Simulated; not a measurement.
```yaml
crystal:
  lattice:
    - [3.79898, 0.00000, 0.00000]
    - [1.89811, 5.20780, 0.00000]
    - [0.00000, 0.00000, 26.49814]
  atoms:
    - { symbol: Ti, position: [0.96041, 0.07800, 0.29166] }
    - { symbol: O, position: [0.43916, 0.12153, 0.27599] }
    - { symbol: O, position: [0.77576, 0.44890, 0.30262] }
    - { symbol: Ti, position: [0.27821, 0.44486, 0.31910] }
    - { symbol: O, position: [0.08775, 0.82415, 0.33865] }
    - { symbol: O, position: [0.30406, 0.39141, 0.38756] }
    - { symbol: Ti, position: [0.12218, 0.75501, 0.41569] }
    - { symbol: O, position: [0.58505, 0.82925, 0.41959] }
    - { symbol: O, position: [0.94556, 0.10845, 0.44447] }
    - { symbol: Ti, position: [0.40962, 0.18028, 0.45163] }
    - { symbol: O, position: [0.22704, 0.54521, 0.47656] }
    - { symbol: O, position: [0.43716, 0.12541, 0.52344] }
    - { symbol: Ti, position: [0.25458, 0.49034, 0.54837] }
    - { symbol: O, position: [0.71864, 0.56217, 0.55553] }
    - { symbol: O, position: [0.07915, 0.84136, 0.58041] }
    - { symbol: Ti, position: [0.54202, 0.91560, 0.58431] }
    - { symbol: O, position: [0.36014, 0.27921, 0.61244] }
    - { symbol: O, position: [0.57645, 0.84647, 0.66135] }
    - { symbol: Ti, position: [0.38599, 0.22576, 0.68090] }
    - { symbol: O, position: [0.88845, 0.22172, 0.69738] }
    - { symbol: O, position: [0.22504, 0.54909, 0.72401] }
    - { symbol: Ti, position: [0.70379, 0.59261, 0.70834] }
```

Computed without spin polarisation.

All numbers below come from DFT PBE, scalar-relativistic, plane waves, PAW.

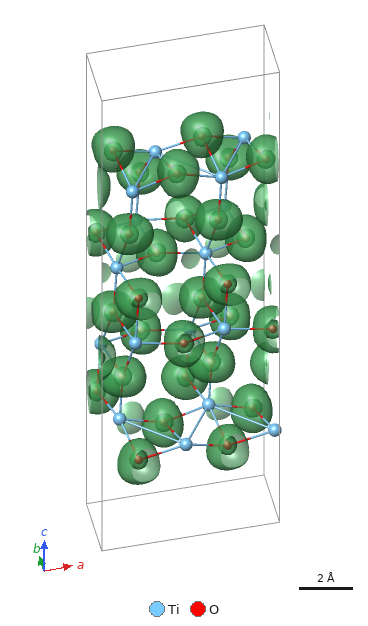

Ti4O7 (slab). Isosurface of the ELF at 0.7 (green), seen at an oblique angle. Only the valence region is drawn (cores and ρ < 0.01 e/Å³ removed). Sticks mark near contacts.

Describe the localisation domains.

Answer. The surface consists of 14 regions wrapped around O (the valence shell of each), counted in one cell of 22 atoms. Counts are for one cell; the picture repeats the cell along the surface.

Values along some short contacts:
Ti–O (1.82 Å): the ELF peaks at about 0.80 in the valence shell of O, 0.6 Å from its nucleus, and is about 0.25 at the midpoint: no shared electron pair shows on this line. Ti–Ti (2.79 Å): the ELF is about 0.15 at the midpoint; no localised pair shows between them.

Cost: the PBE relaxation behind this (22 atoms in its input) took 31 min (wall time) on 2 threads of Intel Xeon at 2.5 GHz (Skylake/Cascade Lake), with a peak memory of 1.6 GiB. The command was `dft run input.yaml --threads 2 --pin off --max-ram 5120MiB --backend cpu --events-out ev --progress --plain --runs-dir out`. The host was shared with other jobs. The program was a development build.
